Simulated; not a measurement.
## Electronic structure of MgSiN2 in real space

Input

```
crystal:
  lattice:
    - [5.27078, 0.0, 0.0]
    - [0.0, 6.46916, 0.0]
    - [0.0, 0.0, 4.98401]
  atoms:
    - { symbol: Mg, position: [0.08448, 0.62255, 0.9866] }
    - { symbol: Mg, position: [0.91552, 0.37745, 0.4866] }
    - { symbol: Mg, position: [0.41552, 0.12255, 0.4866] }
    - { symbol: Mg, position: [0.58448, 0.87745, 0.9866] }
    - { symbol: Si, position: [0.0693, 0.1249, 0.0] }
    - { symbol: Si, position: [0.9307, 0.8751, 0.5] }
    - { symbol: Si, position: [0.4307, 0.6249, 0.5] }
    - { symbol: Si, position: [0.5693, 0.3751, 0.0] }
    - { symbol: "N", position: [0.04855, 0.09562, 0.3472] }
    - { symbol: "N", position: [0.95145, 0.90438, 0.8472] }
    - { symbol: "N", position: [0.45145, 0.59562, 0.8472] }
    - { symbol: "N", position: [0.54855, 0.40438, 0.3472] }
    - { symbol: "N", position: [0.10859, 0.65527, 0.4102] }
    - { symbol: "N", position: [0.89141, 0.34473, 0.9102] }
    - { symbol: "N", position: [0.39141, 0.15527, 0.9102] }
    - { symbol: "N", position: [0.60859, 0.84473, 0.4102] }
basis:
  ecutwfc: 420
kpoints:
  mp_grid: { grid: [4, 4, 6] }
hamiltonian:
  xc: pbe
scf:
  occupations: { method: gaussian, width: 0.02 }
output:
  forces: true
  stress: true
  eigenvalues: true
  write_density: true
  write_potential: true
  elf: true
  volumetric_format: npy
relax:
  adjacent_minimum: "off"
  f_tol: 0.005
  max_steps: 80
  cell: { stress_tol: 0.05 }
```

Command:

```sh
dft run input.yaml --threads 4 --pin off --max-ram 10240MiB --backend cpu --events-out ev --progress --plain --runs-dir out
```

Below, planes, directions and counts refer to the conventional cell (a = 5.31 Å, b = 6.50 Å, c = 5.03 Å, α = 90.00°, β = 90.00°, γ = 90.00°).

The fields are those of the relaxed geometry.

Space group Pna2₁.

Theory: DFT PBE, scalar-relativistic, plane waves, PAW.

Core electrons are frozen (PAW), and the valence fields are smoothed inside the atomic spheres.

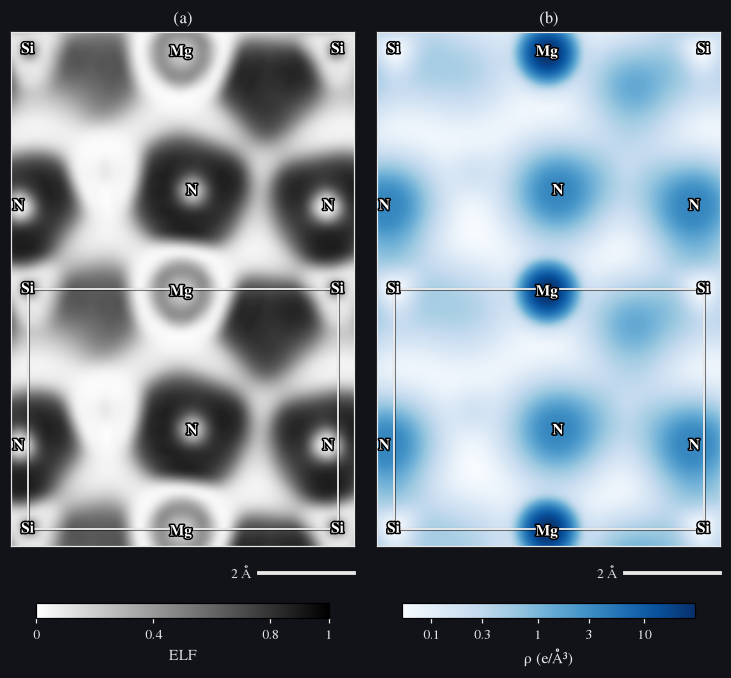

Figure 1. (a) ELF; (b) valence charge density (pseudo) on the (100) plane of the conventional cell.

Q: Describe what can be read from this map.

A: The plane passes through Mg, Si and N nuclei.
Atoms just off the plane (Mg, 0.8 Å away, Si, 0.7 Å away and N, 0.6 Å away) can leave unmarked features too.
Si–N (1.76 Å): the density is about 1 e/Å³ at the midpoint; the ELF peaks at about 0.90 between the atoms; a shared but strongly polarised pair.
Mg–N (2.14 Å): ρ is about 0.37 e/Å³ halfway; the ELF peaks at about 0.90 in the valence shell of N, 0.8 Å from its nucleus, and falls to about 0.05 next to Mg: a closed-shell, largely ionic contact.
Between the atoms the lowest density in this plane is 0.05 e/Å³.

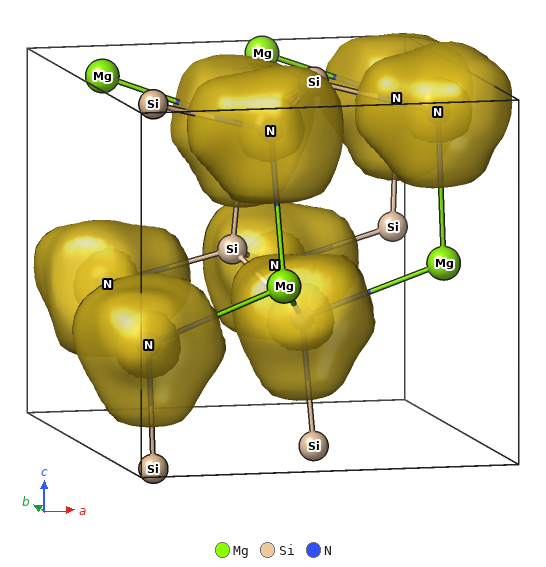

Figure 2. Isosurface of the electron localisation function at 0.7 (yellow), seen slightly off an axis. Only the valence region is drawn (cores and ρ < 0.01 e/Å³ removed). Sticks mark near contacts.

Q: Identify the bonds, lone pairs and shells in this picture.

A: The surface consists of eight regions on N in which the atom's valence shell and bonds are merged, counted in one cell of 16 atoms. Regions shared between cells count once. Profiles from the grid: Si–N (1.75 Å): the ELF peaks at about 0.90 between the atoms, as expected for a polar covalent bond. Mg–N (2.08 Å): the ELF peaks at about 0.85 in the valence shell of N, 0.8 Å from its nucleus, and falls to about 0.05 next to Mg (an ionic contact with no shared pair).

Q: Does the calculation give a band gap?

A: It is gapped, with a Kohn–Sham gap of 4.0 eV at the computed k-points (the band edges may lie off the mesh, which would make the gap smaller).
